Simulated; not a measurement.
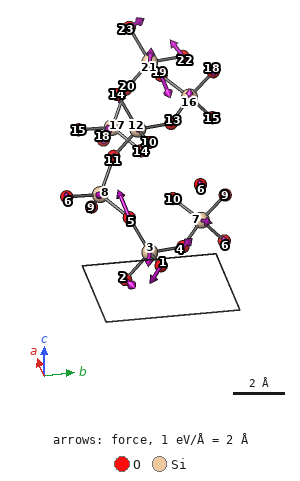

Starting geometry of a slab of composition Si7O16 (cut from the P3_121 phase) with the computed forces as purple arrows. The picture is a ball-and-stick view of the cell of the calculation, outlined in the plane, without the vacuum (origin shifted), seen from a free direction.

Case: (1 1 0) slab, atoms relaxed. The slab is the (1 1 0) face of SiO2.

These are results of DFT PBEsol, scalar-relativistic, plane waves, PAW, not measurements. (plane-wave cutoff 420 eV; k-point mesh 6 × 5 × 1; occupations gaussian; smearing width 0.05 eV; no spin polarisation; dipole correction; atoms relaxed in a fixed cell; force threshold 0.02 eV/Å; at most 60 steps)

Is this structure relaxed? If not, where do the atoms go?

Answer. It isn't relaxed: the largest force vector, on O atoms, is 0.65 eV/Å. The final displacements have little in common with the starting forces (cosine between the two patterns 0.27). The largest moves relative to the layer's centre, 1.61 Å, are those of O1 and O23. O1 goes at 79° to the normal (−c side). By element the largest moves are O 1.61 Å, Si 0.29 Å. The lattice vectors keep their values. Some distances before and after: O1–O2 2.668 → 1.609 Å, O20–Si21 1.623 → 1.609 Å. Among the angles between lasting bonds that change: O1–Si3–O2 110.7° → 59.2°, O1–Si3–O5 108.5° → 121.4°, O1–Si3–O4 108.8° → 121.2°. After 21 geometry steps the energy has fallen by 3.122 eV per cell of the calculation. Largest force component: 0.6 eV/Å at the start, 0.005 eV/Å at the end.

Timing: the PBEsol relaxation behind this (23 atoms in its input) took 14 min (wall time) on 2 threads of Intel Xeon 6975P-C (Granite Rapids), with a peak memory of 1.5 GiB. Launch command: `dft run input.yaml --threads 2 --pin off --max-ram 5120MiB --backend cpu --events-out ev --progress --plain --runs-dir out`. The host was shared, so the time is rough. The program was a development build.
